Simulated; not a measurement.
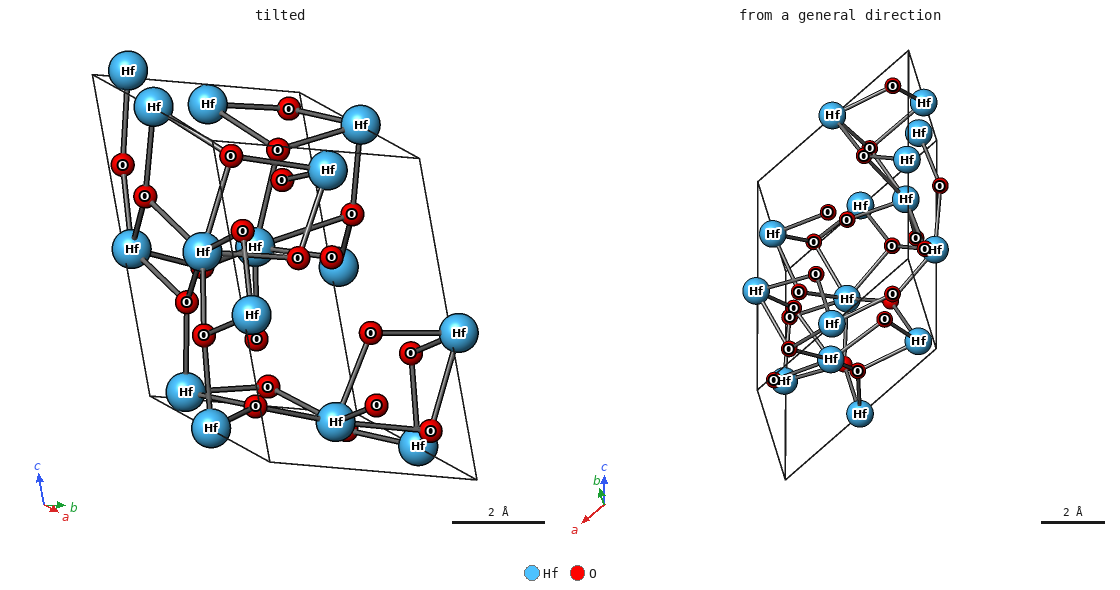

Structure drawing (ball-and-stick), viewed slightly off an axis and from a general direction. Thin lines show the supercell, with boundary atoms drawn in all their periodic places. The host is HfO₂, in a cell of 24 sites, and the cell carries a charge of -4.

What kind of defect was put in?

A hafnium vacancy. Around the empty site lie seven O at about 2.1 to 2.5 Å.

Level of theory and settings: unnamed code, DFT PBEsol, scalar-relativistic, plane waves, PAW, a basis cut at 420 eV, a 2×2×2 k-point grid, Gaussian smearing of 0.02 eV, collinear spins.

Is the defect spin-polarised?

No net moment in this solution.

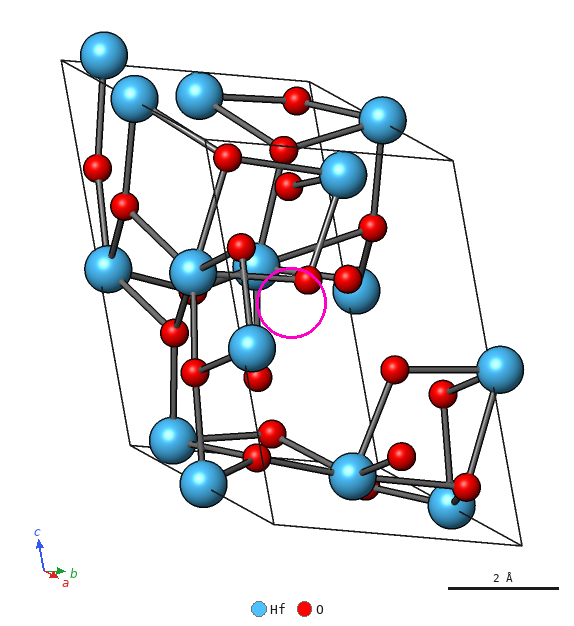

The same cell with a ring at the defect's site.

The atoms were relaxed in the host's cell with the program, DFT PBEsol, scalar-relativistic, plane waves, PAW.

Timing: the PBEsol relaxation behind this (23 atoms in its input) took 54 s on 8 threads of Arm Neoverse V1, with a peak memory of 1.9 GiB. The machine was shared, so the time is rough. The program was a development build.
